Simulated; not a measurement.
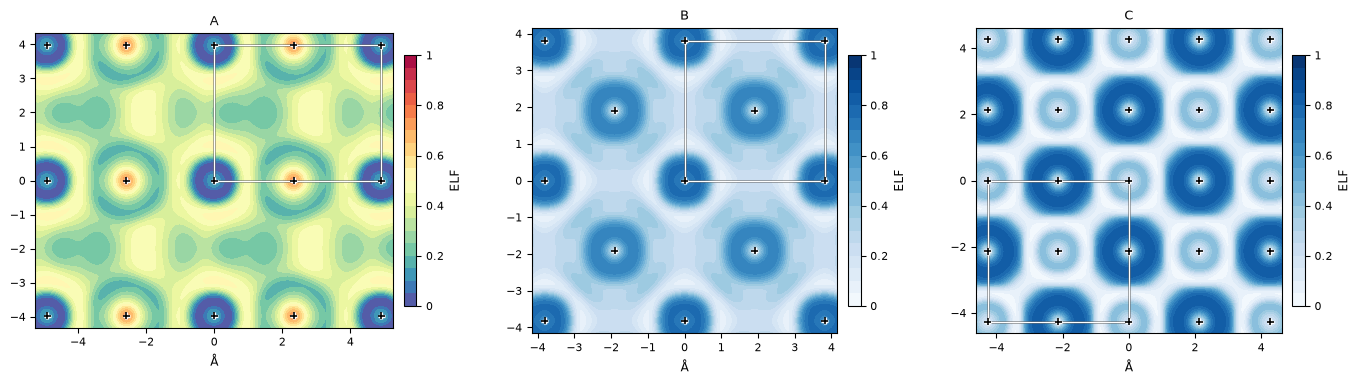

The ELF of 3 systems, each on a plane through atoms (crosses mark nuclei in the plane).

All numbers below come from DFT PBEsol, scalar-relativistic, plane waves, PAW.

System 1: VIr$_{3}$, the (001) plane of the conventional cell. Space group Pm-3m; computed pressure about −5 GPa in this cell; computed without spin polarisation.

```yaml
crystal:
  lattice:
    - [3.81200, 0.00000, 0.00000]
    - [0.00000, 3.81200, 0.00000]
    - [0.00000, 0.00000, 3.81200]
  atoms:
    - { symbol: V, position: [0.00000, 0.00000, 0.00000] }
    - { symbol: Ir, position: [0.00000, 0.50000, 0.50000] }
    - { symbol: Ir, position: [0.50000, 0.00000, 0.50000] }
    - { symbol: Ir, position: [0.50000, 0.50000, 0.00000] }
```

System 2: AlNi$_{2}$, the (11̄0) plane of the conventional cell. Space group P3m1; a structure from a database of computed crystals, not necessarily the ambient phase; changed on purpose from its base cell (all Ni atoms moved -0.100 Å, as atom 3 along Cartesian [0 0 1]); not relaxed (largest force 0.7 eV/Å); computed without spin polarisation.

```cif
data_structure
_symmetry_space_group_name_H-M 'P 1'
_symmetry_Int_Tables_number 1
_cell_length_a 3.9749
_cell_length_b 3.9749
_cell_length_c 4.9060
_cell_angle_alpha 90.000
_cell_angle_beta 90.000
_cell_angle_gamma 120.000
_cell_volume 67.13
loop_
_atom_site_label
_atom_site_type_symbol
_atom_site_fract_x
_atom_site_fract_y
_atom_site_fract_z
_atom_site_occupancy
Al1 Al 0.33333 0.66667 0.19258 1
Al2 Al 0.66667 0.33333 0.80742 1
Ni1 Ni 0.33333 0.66667 0.66715 1
Ni2 Ni 0.66667 0.33333 0.29208 1
Ni3 Ni 0.00000 0.00000 0.47962 1
Ni4 Ni 0.00000 0.00000 0.97962 1
```

System 3: MgO, the (100) plane of the conventional cell. Space group Fm-3m; computed pressure about −6 GPa in this cell.

```
Mg O
1.0
     4.27030    0.00000    0.00000
     0.00000    4.27030    0.00000
     0.00000    0.00000    4.27030
Mg O
4 4
Direct
  0.00000 0.00000 0.00000
  0.50000 0.50000 0.00000
  0.50000 0.00000 0.50000
  0.00000 0.50000 0.50000
  0.50000 0.00000 0.00000
  0.00000 0.50000 0.00000
  0.00000 0.00000 0.50000
  0.50000 0.50000 0.50000
```

Q: Which map belongs to which system?

A: Panel A is system 2, AlNi$_{2}$: the plane holds Al and Ni. Al–Ni (2.33 Å): the ELF is about 0.35 at the midpoint. Panel B is system 1, VIr$_{3}$: the plane holds V and Ir. V–Ir (2.70 Å): the ELF is about 0.35 at the midpoint. Panel C is system 3, MgO: the plane holds Mg and O. Mg–O (2.14 Å): the ELF peaks at about 0.85 in the valence shell of O, 0.6 Å from its nucleus, and is about 0.35 at the midpoint; a largely ionic contact.

Time and hardware: 3 timed runs behind this (PBEsol single point; inputs of 2 to 6 atoms) took 1.1 to 55 s of wall time each, on one thread of Arm Neoverse V1 or Arm Neoverse V2. Launch command: `dft run input.yaml --threads 1 --pin off --max-ram 2560MiB --backend cpu --events-out ev --progress --plain --runs-dir out`. The hosts were shared with other jobs. The program was a development build.
